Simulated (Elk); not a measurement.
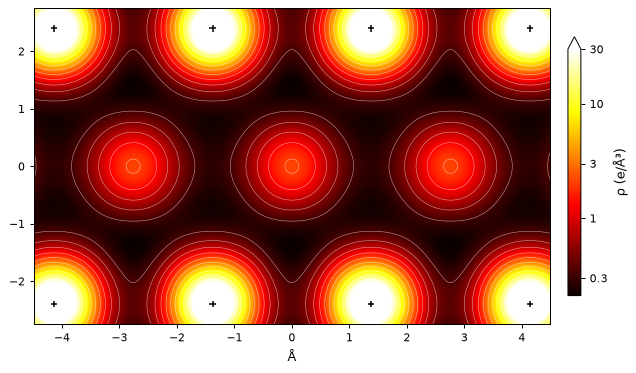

The electron density on a plane through atoms (crosses mark nuclei in the plane).

All numbers below come from Kohn-Sham DFT of a periodic cell, PBEsol, APW+lo converged in Elk.

Candidates:
A. Ti, a = 4.06 Å, b = 4.06 Å, c = 4.06 Å, α = 90.00°, β = 90.00°, γ = 90.00°. Space group Fm-3m.
B. Pt, a = 2.76 Å, b = 2.76 Å, c = 4.79 Å, α = 90.00°, β = 90.00°, γ = 120.00°. Space group P6₃/mmc; a cell that goes back to a database of computed crystals (as listed there, or changed since), not necessarily the ambient phase.
C. InAs, a = 4.31 Å, b = 4.31 Å, c = 7.09 Å, α = 90.00°, β = 90.00°, γ = 120.00°. Space group P6₃mc; a cell that goes back to a database of computed crystals (as listed there, or changed since), not necessarily the ambient phase.

Q: Which candidate gave the map?

A: Candidate B: Pt on the (100) plane of the conventional cell, which holds Pt. Pt–Pt (2.76 Å): ρ is about 0.39 e/Å³ halfway.

Run times: 3 timed runs behind this (PBEsol single point) took 17 s to 13 min of wall time each, on 2 to 8 threads of various Arm Neoverse and Intel Xeon processors. Launch command of the longest: `OMP_NUM_THREADS=8 elk`. The hosts were shared with other jobs, which can slow a run.
